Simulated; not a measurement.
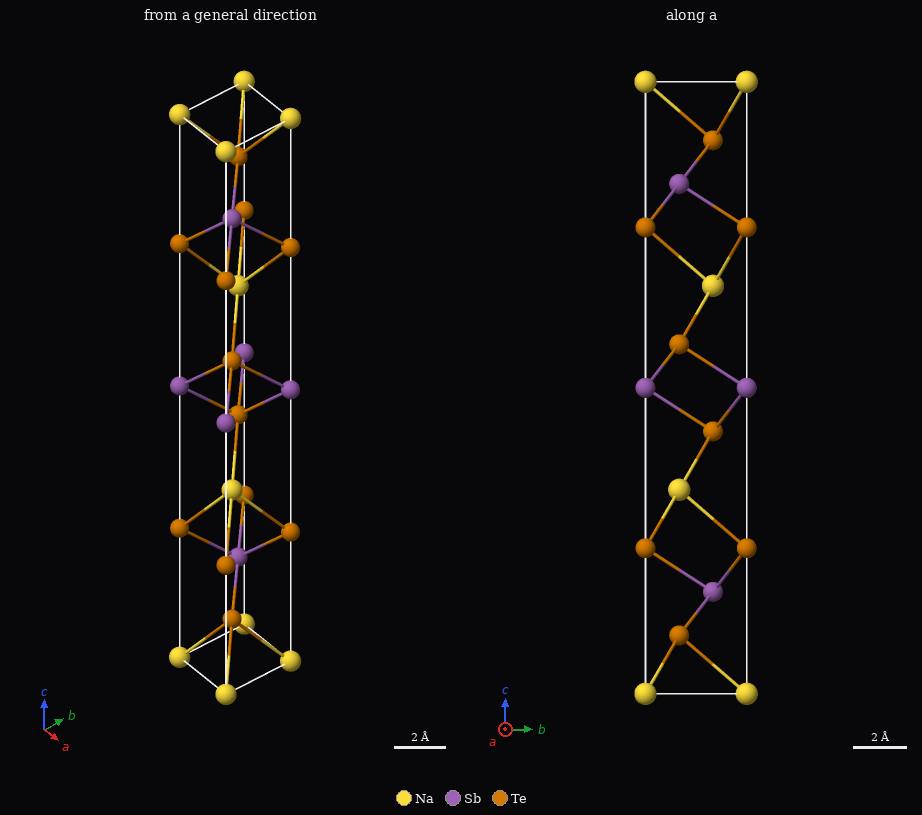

We look at a ball-and-stick model of the crystal from a general direction and along the a axis. The edges of the conventional unit cell are marked.

The bonds drawn are Na–Te up to 3.95 Å, Sb–Te up to 3.60 Å (cut-off distances).

**Formula?**

NaSbTe2. The cell holds 3 Na, 3 Sb, 6 Te, counting shared atoms by their share.

**Which prototype does it follow?**

Α-NaFeO₂ type.

**How far does the bonding extend?**

With all bonds counted the structure is a three-dimensional framework. Leaving out the bonds to Na, what remains is SbTe2 layers parallel to (001).

Origin of the cell: a structure listed in the Materials Project. The cell was then strained or its atoms displaced on purpose. It was run through an electronic-structure code as a DFT input.

Timing: the PBE single point behind this (4 atoms in its input) needed 18 s of wall time on one thread (processor not recorded). The program was a development build.
